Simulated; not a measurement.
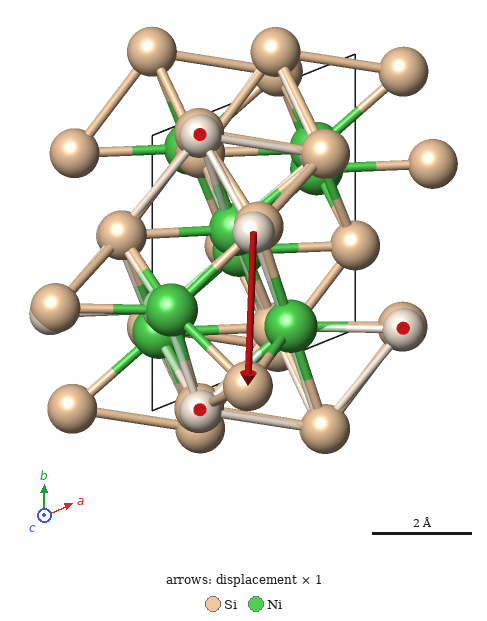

A constrained relaxation of a slab of composition Si9Ni8 (cut from the Pmmn phase). The starting structure is drawn faded, the final one solid; red arrows show the displacements, at their true length.

Style: ball-and-stick. Shown: the cell of the calculation, outlined in the plane, without the vacuum (origin shifted), along the c axis.

Case: Si put at a top Si site. The slab is the (1 1 1) face of SiNi with Si on it. 8 atoms are held fixed.

All numbers below come from DFT PBE, scalar-relativistic, plane waves, PAW. Settings: plane-wave cutoff 420 eV; k-point mesh 7 × 6 × 1; occupations gaussian; smearing width 0.1 eV; no spin polarisation; dipole correction; atoms relaxed in a fixed cell; force threshold 0.03 eV/Å; at most 70 steps.

> Which element moves most?

Silicon: up to 3.39 Å, against 0.17 Å for nickel.

> What did the optimiser do to the structure, and how much energy did it gain?

The energy falls by 1.862 eV per cell of the calculation in 20 accepted moves (21 points after the start). Largest force component left free by the constraints: 0.55 eV/Å at the start, 0.015 eV/Å at the end. The line search rejected the trial step at point 19 of the run, counted from 0. The atom that moves furthest is a Si atom (3.39 Å at 68° to the normal (−c side)). By element the largest moves are Si 3.39 Å, Ni 0.17 Å. The cell doesn't change. Near-neighbour distances that change, for instance: Si–Si 6.037 → 2.521 Å, Si–Si 4.946 → 2.442 Å, Ni–Si 3.873 → 2.410 Å, Si–Si 2.220 → 3.375 Å. New near contacts form, among them: Si–Si (6.04 → 2.52 Å). Near contacts open, among them: Si–Si (2.22 → 3.38 Å). Bond angles that change, for instance: Si–Ni–Si 125.5° → 114.0°, Si–Ni–Si 167.7° → 178.0°, Si–Ni–Si 100.3° → 90.1°. Cost: 25 min on 4 threads of Arm Neoverse V1, with other jobs on the host, peak memory 2.2 GiB.

Limits of the set-up: the periodic images lie only 4.5 Å apart, so the values are limited by the cell's size; an element that often carries a moment was run without spin polarisation.
